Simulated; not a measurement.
## From Ru to Co

System: Ru (Fm-3m, 1 atom in the cell).
Method of run A: DFT PBEsol, scalar-relativistic, plane waves, PAW, no spin polarisation.
System of run B: Co (1 atom in the cell).

On run A: The structure was made by swapping elements on the sites of another compound; it need not be a known phase. On run B: The structure was made by swapping elements on the sites of another compound; it need not be a known phase. It belongs to a series of runs on one base structure; here: Rh -> Co on all its sites, cell and atoms relaxed. Text and figures count atoms from 1; the logs count them from 0 in places.

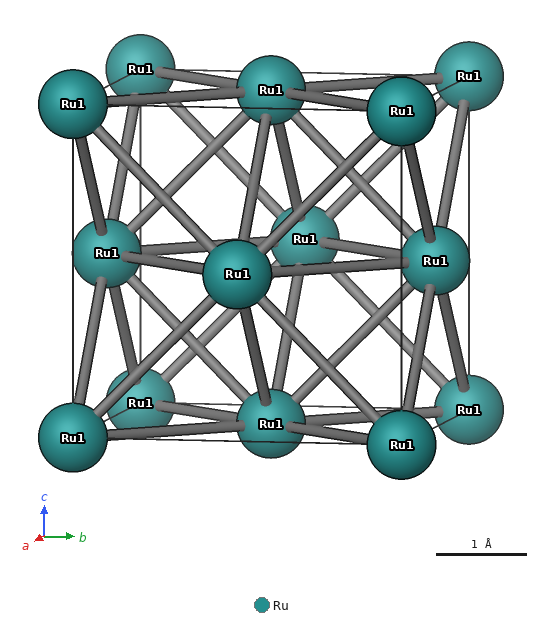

Figure 1. The structure as given in the input (ball-and-stick view of the cell 4 times as large as that of the calculation, set on its symmetry axes, seen slightly off an axis; atoms are numbered from 1 in the order of the input). Near neighbours in the crystal (not all of them lie inside the picture): Ru has 12 Ru at 2.66 Å.

Input, run A:
```yaml
crystal:
  lattice:
    - [0.0, 1.8823898261, 1.8823898261]
    - [1.8823898261, 0.0, 1.8823898261]
    - [1.8823898261, 1.8823898261, 0.0]
  atoms:
    - { symbol: Ru, position: [0.0, 0.0, 0.0] }
basis:
  ecutwfc: 420
kpoints:
  mp_grid: { grid: [20, 20, 20] }
hamiltonian:
  xc: pbesol
scf:
  occupations: { method: gaussian, width: 0.1 }
output:
  forces: true
  stress: true
  eigenvalues: true
relax:
  adjacent_minimum: "off"
  f_tol: 0.01
  max_steps: 60
  cell: { stress_tol: 0.1 }
```

Command:
```bash
dft run input.yaml --threads 1 --pin off --max-ram 2560MiB --backend cpu --events-out ev --progress --plain --runs-dir out
```

Hardware: 1 thread of Intel Xeon (Granite Rapids), 192 GiB of memory available, shared host.

Output, shortened to warnings, some set-up lines, iterations and results (run A):
```
Basis set: ecut = 420 eV, 259 PW (Γ), exchange–correlation on 36×36×36 points (8 copies of the dense FFT grid, shifted against one another)
Symmetry: 48 space group operations
k-points: 256 of 8000
Initial density: superposition of atomic densities (neutral atoms: chi_scale 0, normalization atom), corrected by the library's trained network
[...]
SCF iter   1: F=—  HF=-5816.387529 eV  |F-HF|=—  |Δ(HF+E_count)|=         —  Δρ=1.00e-2  dr2=6.73e-3  ethr=1.77e-3  ⟨swp⟩=5.0  Hψ=17238  notcnv=0
SCF iter   2: F=—  HF=-5816.384637 eV  |F-HF|=—  |Δ(HF+E_count)|=   2.89e-3  Δρ=3.41e-3  dr2=3.28e-4  ethr=4.21e-5  ⟨swp⟩=2.2  Hψ=7342  notcnv=0
SCF iter   3: F=—  HF=-5816.384638 eV  |F-HF|=—  |Δ(HF+E_count)|=   2.16e-7  Δρ=1.59e-3  dr2=5.72e-5  ethr=2.05e-6  ⟨swp⟩=2.2  Hψ=4388  notcnv=0
SCF iter   4: F=—  HF=-5816.384652 eV  |F-HF|=—  |Δ(HF+E_count)|=   1.38e-5  Δρ=6.71e-4  dr2=1.03e-5  ethr=3.58e-7  ⟨swp⟩=1.0  Hψ=3033  notcnv=0
SCF iter   5: F=—  HF=-5816.384654 eV  |F-HF|=—  |Δ(HF+E_count)|=   2.42e-6  Δρ=1.43e-4  dr2=4.67e-7  ethr=6.44e-8  ⟨swp⟩=1.0  Hψ=3033  notcnv=0
[... 15 lines ...]
SCF iter   2: F=—  HF=-5816.384801 eV  |F-HF|=—  |Δ(HF+E_count)|=   6.49e-7  Δρ=2.19e-5  dr2=1.81e-8  ethr=5.47e-10  ⟨swp⟩=1.6  Hψ=3584  notcnv=0
SCF iter   3: F=—  HF=-5816.384801 eV  |F-HF|=—  |Δ(HF+E_count)|=   1.15e-8  Δρ=4.95e-6  dr2=2.99e-9  ethr=1.13e-10  ⟨swp⟩=2.9  Hψ=5454  notcnv=0
SCF iter   4: F=-5816.384801 eV  HF=-5816.384801 eV  |F-HF|=8.19e-12  |Δ(HF+E_count)|=  9.54e-10  Δρ=5.41e-7  dr2=8.42e-12  ethr=1.00e-12  ⟨swp⟩=3.0  Hψ=12721  notcnv=0
SCF 4 converged in 4 iterations: F = -5816.384801 eV  dr2 = 8.42e-12
relax step   4: F+E_penalty+E_count = -5816.38480095 eV  Δ(F+E_penalty+E_count) = -1.220e-5 eV  max|allowed force component| = 0.000e0 eV/Å  Δτ_max = 0.0000 Å  P = -0.008 GPa …
basis re-selected at this cell: Δ(F+E_penalty+E_count) = -1.220e-5 eV, ΔP = -0.003 GPa vs the last step (what re-selecting the basis moved, of the pressure what is left beyond the Pulay correction that the steps carried, after the strain that the cell walked since its last selection, with what the …
SCF converged after 4 iterations
Free energy (F): -5816.384801 eV
Harris-Foulkes:  -5816.384801 eV  (|F-HF|=8.19e-12)
Internal energy: -5816.378039 eV  (E = F + TS)
E sigma→0 (E₀):  -5816.381420 eV
Entropy (-TS):   -0.006761 eV (-6.761 meV/atom)
Fermi energy:    23.718526 eV
--- Per-component energies (eV) ---
  E_band       = -48.730670
  E_kinetic    = 514.711206
  E_local      = -1242.709200  (includes V_loc(G=0)·N_el)
  E_nonlocal   = 344.864506
  E_hartree    = 397.940382
  E_xc         = -189.741790
  E_vxc        = -239.038297  (∫ρ·V_xc dr)
  E_paw        = -3399.461203  (= ΣΔE_a)
  E_vpaw       = -222.439350  (= ΣTr[D̂ρ^β])
  E_aug_tail   = -0.000221  (compensation charges beyond the density's cutoff)
  E_ewald      = -2242.235016
  E_core_change = 0.253296  (= ΣΔE_core)
  E_smearing   = -0.006761  (= −TS)
  E_closure    = 0.000000  (closes the sum)
  Σ components = -5816.384801   (vs F -5816.384801, Δ=0.00e0)
--- Forces (eV/Å), atoms counted from 1 ---
  atom   1  Ru    -0.00000000     0.00000000     0.00000000
  max |Σ_I F_I| component: 1.81e-31 eV/Å
--- Stress (GPa, compression-positive) ---
       -0.007596      -0.000000      -0.000000
       -0.000000      -0.007596      -0.000000
       -0.000000       0.000000      -0.007596
  P = ⅓ Tr σ = -0.0076 GPa (-0.076 kbar)
--- Relaxed structure (3 steps of the walk, 3 accepted, 1 SCFs on fresh bases) ---
  F+E_penalty+E_count = -5816.38480095 eV   max|allowed force component| = 0.000e0 eV/Å   (the final SCF, on the basis selected at the relaxed cell)
  cell:  # Å, volume = 13.3832 Å³
    - [3.7618176336611955e-35, 1.8844165890733433, 1.8844165890733433]
    - [1.8844165890733433, -1.791341730314856e-36, 1.8844165890733433]
    - [1.8844165890733433, 1.8844165890733433, -4.060374588713673e-35]
  atoms:
    - { symbol: Ru, position: [0.0, 0.0, 0.0] }
```

The input of run B differs as follows (lines with − go, lines with + come):
```diff
-    - [0.0, 1.8823898261, 1.8823898261]
-    - [1.8823898261, 0.0, 1.8823898261]
-    - [1.8823898261, 1.8823898261, 0.0]
+    - [0.0, 1.7436948335, 1.7436948335]
+    - [1.7436948335, 0.0, 1.7436948335]
+    - [1.7436948335, 1.7436948335, 0.0]
-    - { symbol: Ru, position: [0.0, 0.0, 0.0] }
+    - { symbol: Co, position: [0.0, 0.0, 0.0], spin: 1.93 }
+  populations: true
+magnetization:
+  spin_polarized: true
```

Predict how the results change.

The total energies belong to different systems, so their difference says nothing on which is more stable or more accurate. The volume per atom goes from 13.38 to 10.43 Å³. With spin allowed, the absolute moment of the cell comes to 1.75 μB. The SCF takes 35 iterations over all geometry steps against 17. On the same kind of shared host run B took about 2.8 times as long. The two runs start from different initial densities, which also moves the count.

Output, shortened to warnings, some set-up lines, iterations and results (run B):
```
Basis set: ecut = 420 eV, 181 PW (Γ), exchange–correlation on 36×36×36 points (8 copies of the dense FFT grid, shifted against one another)
Symmetry: 48 space group operations
k-points: 256 of 8000
Initial density: superposition of atomic densities (chi_scale 0.1, normalization cell)
[...]
SCF iter   1: F=—  HF=-5092.881624 eV  |F-HF|=—  |Δ(HF+E_count)|=         —  Δρ=1.13e-1 (↑6.57e-2 ↓1.13e-1)  dr2=1.90e0  dr2_m=6.43e-2  M=1.765 μB ∫|m|=1.831 μB  β_m=0.30  …
SCF iter   2: F=—  HF=-5092.135104 eV  |F-HF|=—  |Δ(HF+E_count)|=   7.47e-1  Δρ=5.19e-2 (↑5.19e-2 ↓1.11e-2)  dr2=1.42e-1  dr2_m=6.20e-2  M=1.767 μB ∫|m|=1.849 μB  β_m=0.27  …
SCF iter   3: F=—  HF=-5092.409396 eV  |F-HF|=—  |Δ(HF+E_count)|=         —  Δρ=1.74e-2 (↑1.74e-2 ↓9.89e-3)  dr2=9.68e-3  dr2_m=1.37e-2  M=1.701 μB ∫|m|=1.787 μB  β_m=0.27  …
SCF iter   4: F=—  HF=-5092.618827 eV  |F-HF|=—  |Δ(HF+E_count)|=   2.09e-1  Δρ=1.21e-2 (↑1.21e-2 ↓7.58e-3)  dr2=6.83e-3  dr2_m=6.78e-3  M=1.686 μB ∫|m|=1.781 μB  β_m=0.55  …
SCF iter   5: F=—  HF=-5092.937928 eV  |F-HF|=—  |Δ(HF+E_count)|=   3.19e-1  Δρ=6.20e-3 (↑4.38e-3 ↓6.20e-3)  dr2=6.80e-3  dr2_m=7.03e-4  M=1.649 μB ∫|m|=1.765 μB  β_m=0.77  …
[... 33 lines ...]
SCF iter   6: F=—  HF=-5092.975187 eV  |F-HF|=—  |Δ(HF+E_count)|=   3.62e-9  Δρ=1.17e-6 (↑1.17e-6 ↓1.05e-6)  dr2=2.40e-10  dr2_m=6.40e-13  M=1.620 μB ∫|m|=1.745 μB  β_m=0.85  …
SCF iter   7: F=—  HF=-5092.975187 eV  |F-HF|=—  |Δ(HF+E_count)|=  3.73e-11  Δρ=3.89e-7 (↑3.85e-7 ↓3.89e-7)  dr2=3.29e-11  dr2_m=4.66e-14  M=1.620 μB ∫|m|=1.745 μB  β_m=0.91  …
SCF iter   8: F=-5092.975187 eV  HF=-5092.975187 eV  |F-HF|=2.73e-12  |Δ(HF+E_count)|=  1.18e-11  Δρ=9.97e-8 (↑7.77e-8 ↓9.97e-8)  dr2=1.89e-12  dr2_m=1.71e-14  M=1.620 μB …
SCF 4 converged in 8 iterations: F = -5092.975187 eV  dr2 = 1.89e-12
relax step   4: F+E_penalty+E_count = -5092.97518684 eV  Δ(F+E_penalty+E_count) = +2.051e-4 eV  max|allowed force component| = 0.000e0 eV/Å  Δτ_max = 0.0000 Å  P = +0.023 GPa …
basis re-selected at this cell: Δ(F+E_penalty+E_count) = +2.051e-4 eV, ΔP = -0.037 GPa vs the last step (what re-selecting the basis moved, of the pressure what is left beyond the Pulay correction that the steps carried, after the strain that the cell walked since its last selection, with what the …
SCF converged after 8 iterations
Magnetization: 1.6203 μB (9.3102 up, 7.6898 down)
Absolute magnetization: 1.7451 μB (∫|ρ↑−ρ↓|, with the PAW one-centre terms)
Spin contamination: 0.0218 ħ² per cell (⟨S²⟩ above its minimum at these occupations)
Per-site moments (μB) at R_I (Å): [(1.6778675084120314, 1.011501173213095)]
Free energy (F): -5092.975187 eV
Harris-Foulkes:  -5092.975187 eV  (|F-HF|=2.73e-12)
Internal energy: -5092.969456 eV  (E = F + TS)
E sigma→0 (E₀):  -5092.972321 eV
Entropy (-TS):   -0.005731 eV (-5.731 meV/atom)
Fermi energy:    19.511056 eV
--- Per-component energies (eV) ---
  E_band       = -230.875673
  E_kinetic    = 454.867218
  E_local      = -2774.454387  (includes V_loc(G=0)·N_el)
  E_nonlocal   = 455.544647
  E_hartree    = 1162.585178
  E_xc         = -158.166788
  E_vxc        = -205.067713  (∫ρ·V_xc dr)
  E_paw        = -1482.547129  (= ΣΔE_a)
  E_vpaw       = -486.935759  (= ΣTr[D̂ρ^β])
  E_aug_tail   = 0.000060  (compensation charges beyond the density's cutoff)
  E_ewald      = -2750.986673
  E_core_change = 0.188419  (= ΣΔE_core)
  E_smearing   = -0.005731  (= −TS)
  E_closure    = 0.000000  (closes the sum)
  Σ components = -5092.975187   (vs F -5092.975187, Δ=0.00e0)
--- Forces (eV/Å), atoms counted from 1 ---
  atom   1  Co    -0.00000000     0.00000000    -0.00000000
  max |Σ_I F_I| component: 1.03e-31 eV/Å
--- Stress (GPa, compression-positive) ---
        0.022668      -0.000000       0.000000
       -0.000000       0.022668      -0.000000
       -0.000000      -0.000000       0.022668
  P = ⅓ Tr σ = 0.0227 GPa (0.227 kbar)
--- Relaxed structure (3 steps of the walk, 3 accepted, 1 SCFs on fresh bases) ---
  F+E_penalty+E_count = -5092.97518684 eV   max|allowed force component| = 0.000e0 eV/Å   (the final SCF, on the basis selected at the relaxed cell)
  cell:  # Å, volume = 10.4259 Å³
    - [2.2653008964606614e-34, 1.7339135485021289, 1.7339135485021289]
    - [1.7339135485021289, -1.1942278202099067e-35, 1.7339135485021289]
[...]
```

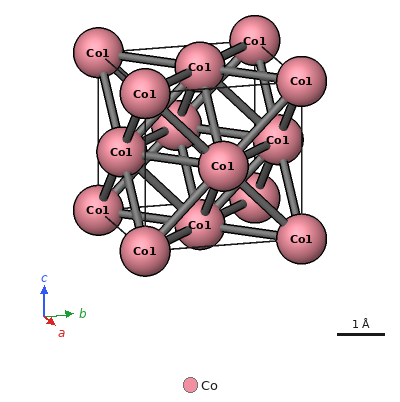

Figure 2. The input structure of run B (ball-and-stick view of the cell 4 times as large as that of the calculation, set on its symmetry axes, seen slightly off an axis; atoms are numbered from 1 in the order of the input).

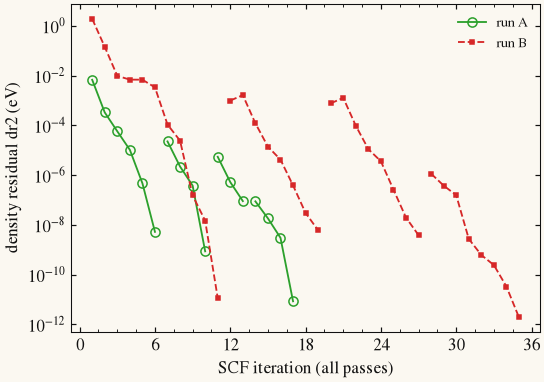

Figure 3. Convergence of the two runs: density residual dr2 against the SCF iteration. A break in a curve parts two SCF passes. Run A takes 17 iterations in all, and run B takes 35.

The two runs side by side:

```tsv
quantity	run A	run B
outcome	converged	converged
free energy per atom (eV)	−5816.3848	−5092.9752
energy per atom, smearing taken to zero (eV)	−5816.3814	−5092.9723
gap on the mesh (eV)	0.00	0.00
pressure (GPa)	−0.01	0.02
volume per atom (Å³)	13.38	10.43
largest force (eV/Å)	0.000	0.000
SCF iterations	17	35
irreducible k-points	256	256
net moment of the cell (μB)	–	1.62
absolute moment of the cell (μB)	–	1.75
wall time (shared host)	5.4 s	15 s
```
